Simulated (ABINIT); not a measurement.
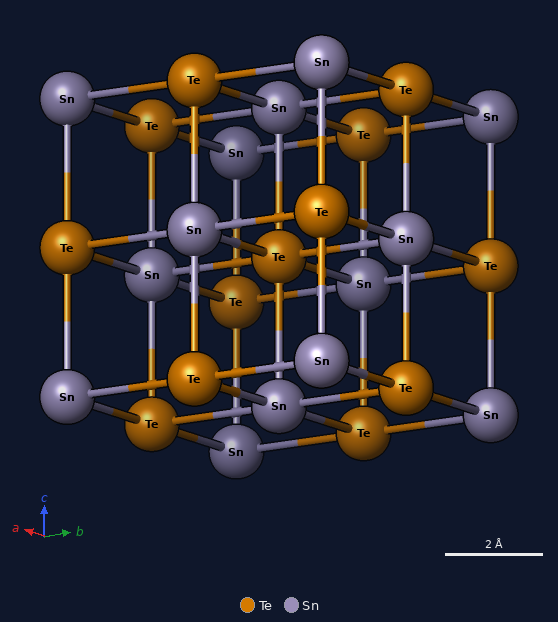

Fig. 1: The structure as given in the input (ball-and-stick view of the cell 4 times as large as that of the calculation, set on its symmetry axes, seen at an oblique angle). An atom can appear more than once, as a periodic image.

Run report: SnTe, dielectric calculation (part 1 of 2)

The run: dielectric calculation of SnTe (Fm-3m, 2 atoms in the cell). Method and program: Kohn-Sham DFT of a periodic cell, PBE, SG15 NC PBE v1.2, no spin polarisation (ABINIT 10.8.3).

The structure derives from an entry of the Crystallography Open Database.

### Output
```
.Version 10.8.3 of ABINIT
 DATASET    1 : space group Fm -3 m (#225); Bravais cF (face-center cubic)
================================================================================
 Values of the parameters that define the memory need for DATASET  1.
     intxc =       0    ionmov =       0      iscf =       7    lmnmax =       6
     lnmax =       6     mgfft =      40  mpssoang =       3    mqgrid =    3001
     natom =       2  nloc_mem =       1    nspden =       1   nspinor =       1
    nsppol =       1      nsym =      48    n1xccc =       0    ntypat =       2
    occopt =       1   xclevel =       2
       mpw =        2698          nfft =       64000          nkpt =          10
================================================================================
================================================================================

 DATASET    2 : space group Fm -3 m (#225); Bravais cF (face-center cubic)
================================================================================
 Values of the parameters that define the memory need for DATASET  2 (RF).
     intxc =       0      iscf =      -3    lmnmax =       6     lnmax =       6
     mgfft =      40  mpssoang =       3    mqgrid =    3001     natom =       2
  nloc_mem =       1    nspden =       1   nspinor =       1    nsppol =       1
      nsym =      48    n1xccc =       0    ntypat =       2    occopt =       1
   xclevel =       2
      nfft =       64000          nkpt =         128
================================================================================
================================================================================

 DATASET    3 : space group Fm -3 m (#225); Bravais cF (face-center cubic)
================================================================================
 Values of the parameters that define the memory need for DATASET  3 (RF).
     intxc =       0      iscf =       7    lmnmax =       6     lnmax =       6
     mgfft =      40  mpssoang =       3    mqgrid =    3001     natom =       2
  nloc_mem =       1    nspden =       1   nspinor =       1    nsppol =       1
      nsym =      48    n1xccc =       0    ntypat =       2    occopt =       1
   xclevel =       2
      nfft =       64000          nkpt =         128
================================================================================
================================================================================

--------------------------------------------------------------------------------
------------- Echo of variables that govern the present computation ------------
--------------------------------------------------------------------------------
 -outvars: echo values of preprocessed input variables --------
            acell      8.4205719959E+00  8.4205719959E+00  8.4205719959E+00 Bohr
              amu      1.27600000E+02  1.18710000E+02
           diemac      6.00000000E+00
             ecut      2.60000000E+01 Hartree
           getddk1          0
           getddk2          0
           getddk3          2
           getwfk1          0
           getwfk2          1
           getwfk3          1
             iscf1          7
             iscf2         -3
             iscf3          7
              ixc          11
           jdtset        1    2    3
                       outvar_i_n : Printing only first  50 k-points.
           kptopt1          1
           kptopt2          2
           kptopt3          2
         kptrlatt        4   -4    4     -4    4    4     -4   -4    4
          kptrlen      4.76339485E+01
            natom           2
            nband1         15
            nband2         15
            nband3         15
           ndtset           3
            ngfft          40      40      40
             nkpt1         10
             nkpt2        128
             nkpt3        128
             nqpt1          0
             nqpt2          1
             nqpt3          1
            nstep          80
             nsym          48
           ntypat           2
        optdriver1          0
        optdriver2          1
        optdriver3          1
           prtden           0
        prtebands           0
           prteig           0
            prtwf1          1
            prtwf2          1
            prtwf3          0
           rfelfd1          0
           rfelfd2          2
           rfelfd3          3
            rprim      0.0000000000E+00  7.0710678120E-01  7.0710678120E-01
                       7.0710678120E-01  0.0000000000E+00  7.0710678120E-01
                       7.0710678120E-01  7.0710678120E-01  0.0000000000E+00
           shiftk      5.00000000E-01  5.00000000E-01  5.00000000E-01
          spgroup         225
           tolvrs1     1.00000000E-15
           tolvrs2     0.00000000E+00
           tolvrs3     1.00000000E-10
           tolwfr1     0.00000000E+00
           tolwfr2     1.00000000E-18
           tolwfr3     0.00000000E+00
            typat      1  2
                       outvars : Printing only first  50 k-points.
           xangst      3.1508499979E+00  3.1508499979E+00  3.1508499979E+00
                       0.0000000000E+00  0.0000000000E+00  0.0000000000E+00
            xcart      5.9542435599E+00  5.9542435599E+00  5.9542435599E+00
                       0.0000000000E+00  0.0000000000E+00  0.0000000000E+00
             xred      5.0000000000E-01  5.0000000000E-01  5.0000000000E-01
                       0.0000000000E+00  0.0000000000E+00  0.0000000000E+00
            znucl       52.00000   50.00000

================================================================================

 chkinp: Checking input parameters for consistency, jdtset=   1.

 chkinp: Checking input parameters for consistency, jdtset=   2.

 chkinp: Checking input parameters for consistency, jdtset=   3.

================================================================================
== DATASET  1 ==================================================================

--- !DatasetInfo
iteration_state: {dtset: 1, }
dimensions: {natom: 2, nkpt: 10, mband: 15, nsppol: 1, nspinor: 1, nspden: 1, mpw: 2698, }
cutoff_energies: {ecut:  26.0, pawecutdg:  -1.0, }
electrons: {nelect:   3.00000000E+01, charge:   0.00000000E+00, occopt:   1.00000000E+00, tsmear:   1.00000000E-02, }
meta: {optdriver: 0, ionmov: 0, optcell: 0, iscf: 7, paral_kgb: 0, }
...

 Exchange-correlation functional for the present dataset will be:
  GGA: Perdew-Burke-Ernzerhof functional - ixc=11
  J.P.Perdew, K.Burke, M.Ernzerhof, PRL 77, 3865 (1996)

 Real(R)+Recip(G) space primitive vectors, cartesian coordinates (Bohr,Bohr^-1):
 R(1)=  0.0000000  5.9542436  5.9542436  G(1)= -0.0839737  0.0839737  0.0839737
 R(2)=  5.9542436  0.0000000  5.9542436  G(2)=  0.0839737 -0.0839737  0.0839737
 R(3)=  5.9542436  5.9542436  0.0000000  G(3)=  0.0839737  0.0839737 -0.0839737
 Unit cell volume ucvol=  4.2219179E+02 bohr^3
 Angles (23,13,12)=  6.00000000E+01  6.00000000E+01  6.00000000E+01 degrees

 getcut: wavevector=  0.0000  0.0000  0.0000  ngfft=  40  40  40
         ecut(hartree)=     26.000   => boxcut(ratio)=   2.06951

--- Pseudopotential description ------------------------------------------------
- pspini: atom type   1  psp file is ./Te_ONCV_PBE-1.2.upf
  52.00000  16.00000  150415                  znucl, zion, pspdat
12 -101130 2 -1 602                           pspcod,pspxc,lmax,lloc,mmax
     nproj     2     2     2

- pspini: atom type   2  psp file is ./Sn_ONCV_PBE-1.2.upf
  50.00000  14.00000  150415                  znucl, zion, pspdat
12 -101130 2 -1 602                           pspcod,pspxc,lmax,lloc,mmax
     nproj     2     2     2

   2.58836715E+03                                ecore*ucvol(ha*bohr**3)
--------------------------------------------------------------------------------

================================================================================

--- !BeginCycle
iteration_state: {dtset: 1, }
solver: {iscf: 7, nstep: 80, nline: 4, wfoptalg: 0, }
tolerances: {tolvrs: 1.00E-15, }
...

     iter   Etot(hartree)      deltaE(h)  residm     vres2
 ETOT  1  -147.32719550324    -1.473E+02 3.738E-01 2.752E+01
 ETOT  2  -147.73302922074    -4.058E-01 3.880E-04 1.038E+01
 ETOT  3  -147.73473854929    -1.709E-03 6.944E-05 3.898E-01
 ETOT  4  -147.73479761497    -5.907E-05 4.252E-06 1.901E-02
 ETOT  5  -147.73480394962    -6.335E-06 6.197E-07 4.105E-03
 ETOT  6  -147.73480484358    -8.940E-07 5.682E-08 1.839E-05
 ETOT  7  -147.73480485705    -1.347E-08 1.465E-08 1.901E-07
 ETOT  8  -147.73480485833    -1.278E-09 7.903E-10 2.552E-08
 ETOT  9  -147.73480485849    -1.666E-10 2.313E-10 3.408E-10
 ETOT 10  -147.73480485851    -1.930E-11 1.458E-11 1.359E-11
 ETOT 11  -147.73480485852    -5.457E-12 4.529E-12 6.513E-13
 ETOT 12  -147.73480485852     8.242E-13 2.677E-13 1.226E-13
 ETOT 13  -147.73480485852    -7.105E-13 8.443E-14 1.129E-14
 ETOT 14  -147.73480485852    -1.535E-12 4.991E-15 6.819E-15
 ETOT 15  -147.73480485852     2.558E-13 1.584E-15 6.905E-16

 At SCF step   15       vres2   =  6.91E-16 < tolvrs=  1.00E-15 =>converged.

 Cartesian components of stress tensor (hartree/bohr^3)
  sigma(1 1)= -8.52358998E-05  sigma(3 2)=  0.00000000E+00
  sigma(2 2)= -8.52358998E-05  sigma(3 1)=  0.00000000E+00
  sigma(3 3)= -8.52358998E-05  sigma(2 1)=  0.00000000E+00

--- !ResultsGS
iteration_state: {dtset: 1, }
comment   : Summary of ground state results
lattice_vectors:
- [  0.0000000,   5.9542436,   5.9542436, ]
- [  5.9542436,   0.0000000,   5.9542436, ]
- [  5.9542436,   5.9542436,   0.0000000, ]
lattice_lengths: [   8.42057,    8.42057,    8.42057, ]
lattice_angles: [ 60.000,  60.000,  60.000, ] # degrees, (23, 13, 12)
lattice_volume:   4.2219179E+02
convergence: {deltae:  2.558E-13, res2:  6.905E-16, residm:  1.584E-15, diffor: null, }
etotal    :  -1.47734805E+02
entropy   :   0.00000000E+00
fermie    :   1.91389861E-01
cartesian_stress_tensor: # hartree/bohr^3
- [ -8.52358998E-05,   0.00000000E+00,   0.00000000E+00, ]
- [  0.00000000E+00,  -8.52358998E-05,   0.00000000E+00, ]
- [  0.00000000E+00,   0.00000000E+00,  -8.52358998E-05, ]
pressure_GPa:   2.5077E+00
xred      :
- [  5.0000E-01,   5.0000E-01,   5.0000E-01, Te]
- [  0.0000E+00,   0.0000E+00,   0.0000E+00, Sn]
cartesian_forces: # hartree/bohr
- [ -0.00000000E+00,  -0.00000000E+00,  -0.00000000E+00, ]
- [ -0.00000000E+00,  -0.00000000E+00,  -0.00000000E+00, ]
force_length_stats: {min:   0.00000000E+00, max:   0.00000000E+00, mean:   0.00000000E+00, }
...

 Integrated electronic density in atomic spheres:
 ------------------------------------------------
 Atom  Sphere_radius  Integrated_density
    1        2.00000         11.94067254
    2        2.00000         10.34591478
================================================================================

 ----iterations are completed or convergence reached----

 Mean square residual over all n,k,spin=   10.611E-18; max=  15.839E-16
 reduced coordinates (array xred) for    2 atoms
       0.500000000000      0.500000000000      0.500000000000
       0.000000000000      0.000000000000      0.000000000000
 rms dE/dt=  0.0000E+00; max dE/dt=  0.0000E+00; dE/dt below (all hartree)
    1       0.000000000000      0.000000000000      0.000000000000
    2       0.000000000000      0.000000000000      0.000000000000

 cartesian coordinates (angstrom) at end:
    1      3.15084999791884     3.15084999791884     3.15084999791884
    2      0.00000000000000     0.00000000000000     0.00000000000000

 cartesian forces (hartree/bohr) at end:
    1     -0.00000000000000    -0.00000000000000    -0.00000000000000
    2     -0.00000000000000    -0.00000000000000    -0.00000000000000
 frms,max,avg= 0.0000000E+00 0.0000000E+00   0.000E+00  0.000E+00  0.000E+00 h/b

 cartesian forces (eV/Angstrom) at end:
    1     -0.00000000000000    -0.00000000000000    -0.00000000000000
    2     -0.00000000000000    -0.00000000000000    -0.00000000000000
 frms,max,avg= 0.0000000E+00 0.0000000E+00   0.000E+00  0.000E+00  0.000E+00 e/A
 length scales=  8.420571995900  8.420571995900  8.420571995900 bohr
              =  4.455974799975  4.455974799975  4.455974799975 angstroms
 Fermi (or HOMO) energy (hartree) =   0.19139   Average Vxc (hartree)=  -0.35872
 Eigenvalues (hartree) for nkpt=  10  k points:
 kpt#   1, nband= 15, wtk=  0.09375, kpt= -0.1250 -0.2500  0.0000 (reduced coord)
  -1.16090   -1.16089   -1.16075   -1.16074   -1.16073   -0.60363   -0.60345   -0.60333
  -0.60320   -0.60318   -0.25112   -0.02984    0.10594    0.11068    0.17191
 prteigrs : prtvol=0 or 1, do not print more k-points.

--- !EnergyTerms
iteration_state     : {dtset: 1, }
comment             : Components of total free energy in Hartree
kinetic             :  7.57074677206391E+01
hartree             :  3.37256446127238E+01
xc                  : -1.66176110033551E+01
Ewald energy        : -1.07509793820103E+02
psp_core            :  6.13078514642993E+00
local_psp           : -1.02404899239869E+02
non_local_psp       : -3.67663982749868E+01
total_energy        : -1.47734804858521E+02
total_energy_eV     : -4.02006883697984E+03
band_energy         : -1.76157615296664E+01
...

 Cartesian components of stress tensor (hartree/bohr^3)
  sigma(1 1)= -8.52358998E-05  sigma(3 2)=  0.00000000E+00
  sigma(2 2)= -8.52358998E-05  sigma(3 1)=  0.00000000E+00
  sigma(3 3)= -8.52358998E-05  sigma(2 1)=  0.00000000E+00

-Cartesian components of stress tensor (GPa)         [Pressure=  2.5077E+00 GPa]
- sigma(1 1)= -2.50772675E+00  sigma(3 2)=  0.00000000E+00
- sigma(2 2)= -2.50772675E+00  sigma(3 1)=  0.00000000E+00
- sigma(3 3)= -2.50772675E+00  sigma(2 1)=  0.00000000E+00

================================================================================
== DATASET  2 ==================================================================

--- !DatasetInfo
iteration_state: {dtset: 2, }
dimensions: {natom: 2, nkpt: 128, mband: 15, nsppol: 1, nspinor: 1, nspden: 1, mpw: 2698, }
cutoff_energies: {ecut:  26.0, pawecutdg:  -1.0, }
electrons: {nelect:   3.00000000E+01, charge:   0.00000000E+00, occopt:   1.00000000E+00, tsmear:   1.00000000E-02, }
meta: {optdriver: 1, rfelfd: 2, }
...

 mkfilename : getwfk/=0, take file _WFK from output of DATASET   1.

 Exchange-correlation functional for the present dataset will be:
  GGA: Perdew-Burke-Ernzerhof functional - ixc=11
  J.P.Perdew, K.Burke, M.Ernzerhof, PRL 77, 3865 (1996)

 Real(R)+Recip(G) space primitive vectors, cartesian coordinates (Bohr,Bohr^-1):
 R(1)=  0.0000000  5.9542436  5.9542436  G(1)= -0.0839737  0.0839737  0.0839737
 R(2)=  5.9542436  0.0000000  5.9542436  G(2)=  0.0839737 -0.0839737  0.0839737
 R(3)=  5.9542436  5.9542436  0.0000000  G(3)=  0.0839737  0.0839737 -0.0839737
 Unit cell volume ucvol=  4.2219179E+02 bohr^3
 Angles (23,13,12)=  6.00000000E+01  6.00000000E+01  6.00000000E+01 degrees
 setup1 : take into account q-point for computing boxcut.

 getcut: wavevector=  0.0000  0.0000  0.0000  ngfft=  40  40  40
         ecut(hartree)=     26.000   => boxcut(ratio)=   2.06951
--------------------------------------------------------------------------------

 ==>  initialize data related to q vector <==

 The list of irreducible perturbations for this q vector is:
    1)    idir= 1    ipert=   3
    2)    idir= 2    ipert=   3
    3)    idir= 3    ipert=   3

================================================================================
```
